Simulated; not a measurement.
# SmS (Fm-3m): notebook

One crystal, SmS, is run at these levels: PBE, PBE+D3(BJ), PBE+D3(BJ)-ATM, PBE+D4; tasks: relaxation of cell and atoms.

Everything below comes from runs of the program. Logs are shortened: lines on timing, memory, paths and dates and some standing lists are left out, and cuts for length are marked.

**1. The crystal as given**

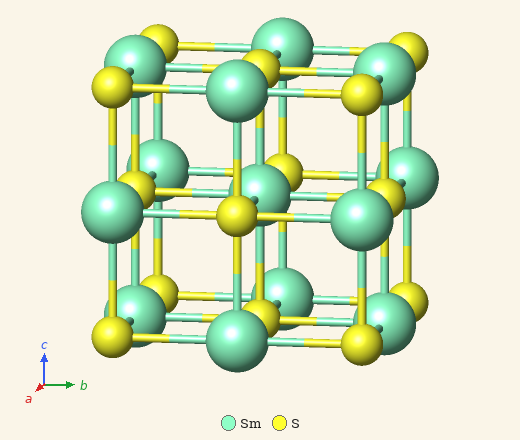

The structure, seen slightly off an axis (samarium green, sulfur yellow).

**2. Relaxation of cell and atoms, PBE, collinear spin, ferromagnetic start**

Input file input.yaml:

```yaml
crystal:
  lattice:
    - [0.0, 2.94, 2.94]
    - [2.94, 0.0, 2.94]
    - [2.94, 2.94, 0.0]
  atoms:
    - { symbol: Sm, position: [0.5, 0.5, 0.5], spin: 5.0 }
    - { symbol: S, position: [0.0, 0.0, 0.0] }
hamiltonian:
  xc: pbe
  pseudopotentials: { kind: paw }
magnetization:
  spin_polarized: true
kpoints:
  mp_grid: { grid: [8, 8, 8] }
scf:
  occupations: { method: fermi_dirac, width: 0.05 }
output:
  forces: true
  stress: true
  eigenvalues: true
  write_density: true
  write_potential: true
  elf: true
  volumetric_format: npy
relax:
  f_tol: 0.01
  max_steps: 40
  cell: { stress_tol: 0.05 }
```

Potentials or basis: built-in PAW.

Launch:

```bash
$ dft run input.yaml --threads 2 --pin off --max-ram 5632MiB --backend cpu --events-out ev --progress --plain --runs-dir out
```

Standard output:

```text
Warning: where an SCF of this run starts from atoms to list the orders of its open shells, Sm (site 0, from 0) starts with 5.22 μB on its 4f shell, in the place of the 5.00 μB that the deck gives it: an open f shell starts with all that it can hold by Hund's first rule. To start from spheres of the given moment, type scf.initial_density.shell_occupations: []
Warning: RAYON_NUM_THREADS=2 ignored (pool sized by the plan → 2); use --threads N
band count auto-derived: 19 (N_el = 22.0; filled up to band 11; 18 by the electrons, moments and atoms)
Engine: dft, aarch64-unknown-linux-gnu
Pseudopotentials: kind: paw
Pseudopotential: Sm, paw, valence charge 16, recommended cutoff 420 eV (normal), Sm.paw
Pseudopotential: S, paw, valence charge 6, recommended cutoff 420 eV (normal), S.paw
Functional definition: PBE
  parameter kappa = 0.804
  parameter beta = 0.06672455060314922
  exchange = pbe_x(kappa = kappa, mu = beta*pi^2/3)
  correlation = pbe_c(beta = beta)
Crystal: 2 atoms, lattice volume = 50.824 Å³
Basis set: ecut = 420 eV, 965 PW (Γ), exchange–correlation on 60×60×60 points (8 copies of the dense FFT grid, shifted against one another)
Bands: 19, of which v1, the nominal top of the filled ones, is band 11 counted from 1 (10 counted from 0)
Symmetry: 48 space group operations
Space group: Fm-3m (ITA 225), of the structure as read, at distance tolerance 3.7e-5 Å
Magnetic group: BNS 225.116 (UNI 1618), of the structure as read, at distance tolerance 3.7e-5 Å
k-points: 29 of 512
Non-local potential: Sm, projectors of the file, l = 0: 3, l = 1: 2, l = 2: 2, l = 3: 3
Non-local potential: S, projectors of the file, l = 0: 2, l = 1: 2, l = 2: 2
PAW form: soft (Blöchl's): semilocal exchange-correlation on the pseudo side does not see the compensation charge
PAW one-centre angular grid: Sm, 590 points (default); XC on 64 Gauss nodes
PAW one-centre angular grid: S, 110 points (default); XC on 64 Gauss nodes
Initial density: superposition of atomic densities (chi_scale 0.1, normalization cell, long waves kept (reshape's long-wave potential 0.00 eV rms))
Starting moments: Σ|m| = 5 μB on 1 of 2 sites
Initial wavefunctions: pseudopotential atomic-orbital guess
Functional: x = pbe(κ = 0.804, μ = 0.2195149727645171), c = pbe(β = 0.06672455060314922)
SCF iter   1: F=—  HF=-9150.088042 eV  |F-HF|=—  |Δ(HF+E_count)|=         —  Δρ=5.20e-2 (↑5.20e-2 ↓1.32e-2)  dr2=2.19e0  dr2_m=3.09e-1  M=5.697 μB ∫|m|=5.789 μB  β_m=0.30  ethr=3.10e-3  ⟨swp⟩=5.7  Hψ=5324  notcnv=0
Mixer restart at iter 1: flushing history
preconditioner: auto → Kerker (q_TF=auto, 2.373 Å⁻¹)  [metal: Δε(μ)=0.006 eV  Ē_g=11.446 eV  σ=0.050 eV  W_gap=0.03  n_scr=14 (ndim 8)  ℏωp=23.3 eV  f_vac=0.000  D(μ)=15.74/eV (n_scr^D=338)]
spin=Collinear: Kerker preconditioning applied to the charge; magnetization (m = ρ↑ − ρ↓) channel mixes plain (no charge-response kernel on spin).
SCF iter   2: F=—  HF=-9150.352075 eV  |F-HF|=—  |Δ(HF+E_count)|=   2.64e-1  Δρ=3.08e-2 (↑3.08e-2 ↓9.10e-3)  dr2=8.98e-1  dr2_m=1.06e-1  M=5.709 μB ∫|m|=5.800 μB  β_m=0.47  ethr=3.10e-3  ⟨swp⟩=3.4  Hψ=2538  notcnv=0  defer=89
[... 9 lines left out ...]
[... 53 lines left out ...]
spin=Collinear: Kerker preconditioning applied to the charge; magnetization (m = ρ↑ − ρ↓) channel mixes plain (no charge-response kernel on spin).
[... 5 lines left out ...]
SCF iter   7: F=—  HF=-9150.940820 eV  |F-HF|=—  |Δ(HF+E_count)|=  5.06e-10  Δρ=3.26e-7 (↑3.26e-7 ↓4.79e-8)  dr2=4.67e-11  dr2_m=1.26e-11  M=5.905 μB ∫|m|=6.040 μB  β_m=0.97  ethr=1.02e-12  ⟨swp⟩=2.0  Hψ=1766  notcnv=0
SCF iter   8: F=—  HF=-9150.940820 eV  |F-HF|=—  |Δ(HF+E_count)|=  1.13e-10  Δρ=8.22e-8 (↑8.22e-8 ↓2.59e-8)  dr2=2.71e-12  dr2_m=8.02e-13  M=5.905 μB ∫|m|=6.040 μB  β_m=0.99  ethr=1.00e-12  ⟨swp⟩=2.3  Hψ=1765  notcnv=0
SCF iter   9: F=-9150.940820 eV  HF=-9150.940820 eV  |F-HF|=9.09e-12  |Δ(HF+E_count)|=  5.46e-12  Δρ=1.60e-7 (↑1.60e-7 ↓1.30e-8)  dr2=1.12e-11  dr2_m=2.93e-12  M=5.905 μB ∫|m|=6.040 μB  ethr=1.00e-12  ⟨swp⟩=3.9  Hψ=3877  notcnv=0
SCF 4 converged in 9 iterations: F = -9150.940820 eV  dr2 = 1.12e-11
relax step   4: F+E_penalty+E_count = -9150.94082017 eV  Δ(F+E_penalty+E_count) = +4.187e-4 eV  max|allowed force component| = 1.624e-29 eV/Å  Δτ_max = 0.0000 Å  P = -0.046 GPa  Ω = 49.200 Å³  stress off target by 4.57e-2 GPa  SCF on the basis re-selected at this cell (its energy is not comparable with the rows above)  (9 SCF iters)
[... 1 line left out ...]
SCF converged after 9 iterations
Magnetization: 5.9053 μB (13.9527 up, 8.0473 down)
Absolute magnetization: 6.0397 μB (∫|ρ↑−ρ↓|, with the PAW one-centre terms)
Spin contamination: 0.0167 ħ² per cell (⟨S²⟩ above its minimum at these occupations)
Per-site moments (μB) at R_I (Å): [(5.629995537834468, 1.1996888618133426), (-0.058760830520822926, 1.1996888618133426)]
Free energy (F): -9150.940820 eV
Harris-Foulkes:  -9150.940820 eV  (|F-HF|=9.09e-12)
Internal energy: -9150.871911 eV  (E = F + TS)
E sigma→0 (E₀):  -9150.906366 eV
Entropy (-TS):   -0.068909 eV (-34.455 meV/atom)
Fermi energy:    11.278762 eV
--- Per-component energies (eV) ---
  E_band       = 6.860576
  E_kinetic    = 443.236808
  E_local      = -1649.641459  (includes V_loc(G=0)·N_el)
  E_nonlocal   = 429.883736
  E_hartree    = 643.301513
  E_xc         = -274.913865
  E_vxc        = -282.033140  (∫ρ·V_xc dr)
  E_paw        = -6826.628552  (= ΣΔE_a)
  E_vpaw       = -221.188560  (= ΣTr[D̂ρ^β])
  E_aug_tail   = 0.000001  (compensation charges beyond the density's cutoff)
  E_ewald      = -1916.110094
  E_smearing   = -0.068909  (= −TS)
  E_closure    = 0.000000  (closes the sum)
  Σ components = -9150.940820   (vs F -9150.940820, Δ=0.00e0)
--- Forces (eV/Å), atoms counted from 1 ---
  atom   1  Sm     0.00000000    -0.00000000    -0.00000000
  atom   2  S     -0.00000000     0.00000000     0.00000000
  max |Σ_I F_I| component: 3.06e-29 eV/Å
--- Stress (GPa, compression-positive) ---
       -0.045674      -0.000000      -0.000000
       -0.000000      -0.045674      -0.000000
       -0.000000      -0.000000      -0.045674
  P = ⅓ Tr σ = -0.0457 GPa (-0.457 kbar)
--- Band table (eV; the first three rows and the last of 58) ---
  k-point 0 ↑: bands = ["-28.7772", "-8.2728", "-8.2728", "-8.2728", "-2.3952", "8.4324", "8.4324", "8.4324", "10.9518", "10.9518", "10.9518", "11.1225", "11.6095", "11.6095", "11.6095", "12.1667", "12.1667", "12.1667", "12.5613"]
  k-point 1 ↑: bands = ["-28.7737", "-8.3560", "-8.2779", "-8.2779", "-2.2390", "7.8673", "8.1934", "8.1934", "10.9101", "10.9101", "10.9526", "11.0806", "11.3704", "11.4075", "11.4075", "12.4037", "12.5064", "12.5064", "13.3839"]
  k-point 2 ↑: bands = ["-28.7654", "-8.5446", "-8.2902", "-8.2902", "-1.8622", "6.8245", "7.7129", "7.7129", "10.8456", "10.8456", "10.9547", "11.0031", "11.2362", "11.2362", "11.2864", "12.8084", "13.3021", "13.3021", "14.8309"]
  k-point 28 ↓: bands = ["-26.1451", "-6.5977", "-6.5977", "-6.5624", "-1.6966", "7.1430", "7.7323", "7.7323", "13.2713", "13.2713", "14.6259", "14.8419", "14.8859", "14.8859", "15.0155", "15.4020", "15.4020", "16.0077", "16.4365"]
--- Relaxed structure (3 steps of the walk, 3 accepted, 1 SCFs on fresh bases) ---
  F+E_penalty+E_count = -9150.94082017 eV   max|allowed force component| = 1.624e-29 eV/Å   (the final SCF, on the basis selected at the relaxed cell)
  cell:  # Å, volume = 49.1999 Å³
    - [-5.09537203289559e-34, 2.9083366346990123, 2.9083366346990123]
    - [2.9083366346990123, -1.1209818472370295e-33, 2.9083366346990123]
    - [2.9083366346990123, 2.9083366346990123, -1.2228892878949414e-33]
  atoms:
    - { symbol: Sm, position: [0.5, 0.5, 0.5] }
    - { symbol: S, position: [-2.8386722536331096e-34, 4.3671880825217883e-35, 8.297657356771583e-34] }
```

Wall time 10 s (2 threads of Arm Neoverse V2, shared host); peak memory 0.36 GiB.

Results:

| Item | Value |
| --- | --- |
| Free energy | -9150.9408 eV |
| Relaxed volume | 24.60 Å³/atom |
| Relaxed cell | a = 4.113 Å, b = 4.113 Å, c = 4.113 Å, α = 60.00°, β = 60.00°, γ = 60.00° |
| Space group after relaxing (to 0.05 Å) | Fm-3m (No. 225) |
| Energy gained by relaxing | 4.5 meV/atom |
| Ionic steps | 4 |
| Pressure after relaxing | 0.0 GPa |
| Band gap on the k mesh | none (metal or under the smearing width) |
| Net moment | 5.91 μB per cell |
| Absolute moment | 6.04 μB per cell |
| Site moments | Sm +5.63; S -0.06 μB |

Step by step:
| step | energy change (eV) | largest force (eV/Å) | volume (Å³) |
| --- | --- | --- | --- |
| 1 | 0.0000 | 0.0000 | 50.82 |
| 2 | -0.0082 | 0.0000 | 48.55 |
| 3 | -0.0094 | 0.0000 | 49.20 |
| 4 | -0.0089 | 0.0000 | 49.20 |

Final structure:
```cif
data_structure
_symmetry_space_group_name_H-M 'P 1'
_symmetry_Int_Tables_number 1
_cell_length_a 4.1130
_cell_length_b 4.1130
_cell_length_c 4.1130
_cell_angle_alpha 60.000
_cell_angle_beta 60.000
_cell_angle_gamma 60.000
_cell_volume 49.20
loop_
_atom_site_label
_atom_site_type_symbol
_atom_site_fract_x
_atom_site_fract_y
_atom_site_fract_z
_atom_site_occupancy
Sm1 Sm 0.50000 0.50000 0.50000 1
S1 S 0.00000 0.00000 0.00000 1
```

Levels at points of the mesh, in eV from the Fermi level:
Spin up:
| k point | band 12 | band 13 | band 14 | band 15 | band 16 | band 17 |
| --- | --- | --- | --- | --- | --- | --- |
| (0.00, 0.00, 0.00) | -0.16 | 0.33 | 0.33 | 0.33 | 0.89 | 0.89 |
| (0.00, 0.00, -0.50) | -0.28 | -0.13 | -0.13 | 0.02 | 3.22 | 3.35 |
| (0.00, -0.50, -0.50) | -0.33 | -0.17 | 0.05 | 0.08 | 0.08 | 3.06 |
Spin down:
| k point | band 4 | band 5 | band 6 | band 7 | band 8 | band 9 | band 10 | band 11 | band 12 | band 13 |
| --- | --- | --- | --- | --- | --- | --- | --- | --- | --- | --- |
| (0.00, 0.00, 0.00) | -17.56 | -13.65 | -2.68 | -2.68 | -2.68 | 1.61 | 1.61 | 1.61 | 1.92 | 2.56 |
| (0.00, 0.00, -0.50) | -17.60 | -12.42 | -5.35 | -3.98 | -3.98 | 2.56 | 3.40 | 3.40 | 3.45 | 3.61 |
| (0.00, -0.50, -0.50) | -17.74 | -13.32 | -3.68 | -2.97 | -2.97 | -0.48 | 3.35 | 3.47 | 3.62 | 3.64 |

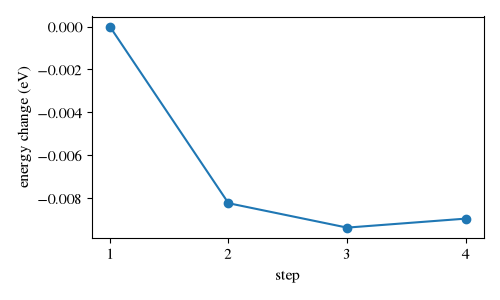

Energy along the run.

Axes a, b and c in the maps are those of the conventional cell.

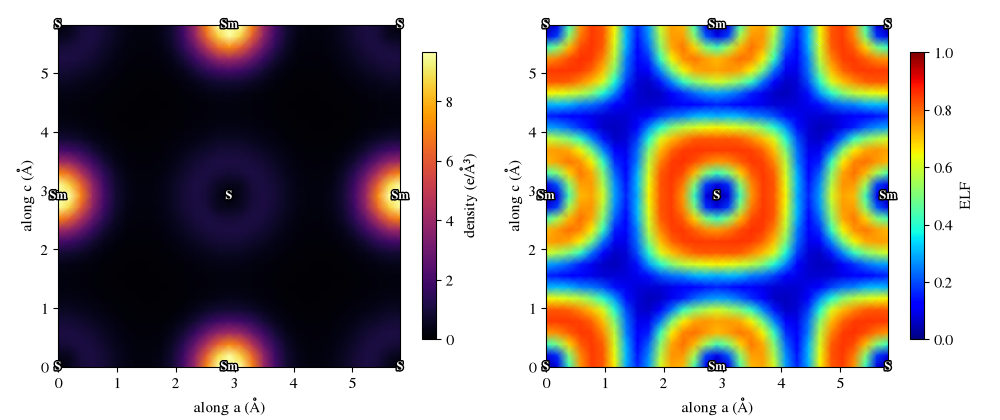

Density (left) and ELF (right) in the ac plane at y = 0.000 (fractional), which holds Sm and S. Only atoms in the plane are labelled. Both are smooth PAW fields of the valence electrons: close to the nuclei they are not physical.

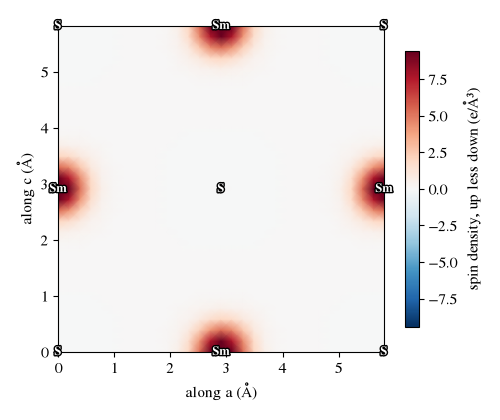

Spin density in the ac plane at y = 0.000 (fractional), which holds Sm and S.

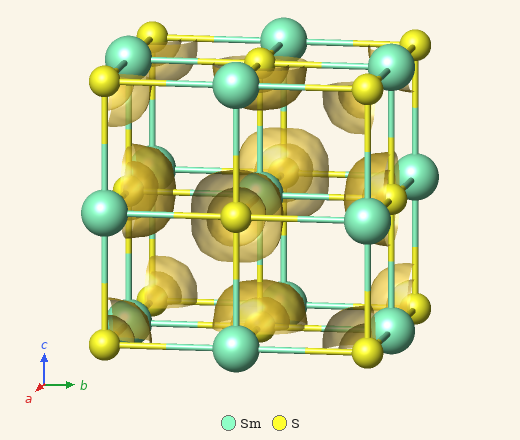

Surface of ELF = 0.80, just under the lower of the main maxima, in one cell; it is cut at the cell's faces.

The highest ELF values outside the cores: 0.86 in the shell around S, 0.8 Å from S.

Caveat: the magnetic or orbital state may not be the lowest; the plane-wave basis is chosen anew once the cell has moved, so the energies of steps on either side of that aren't comparable; spin-orbit coupling is left out, which moves the levels of the heavy elements; without U or exact exchange the open f shell lies at the Fermi level, which spoils levels, moments and volumes. The state reached can hang on the start; a lower one may exist.

(Part 1 of 2 ends here.)
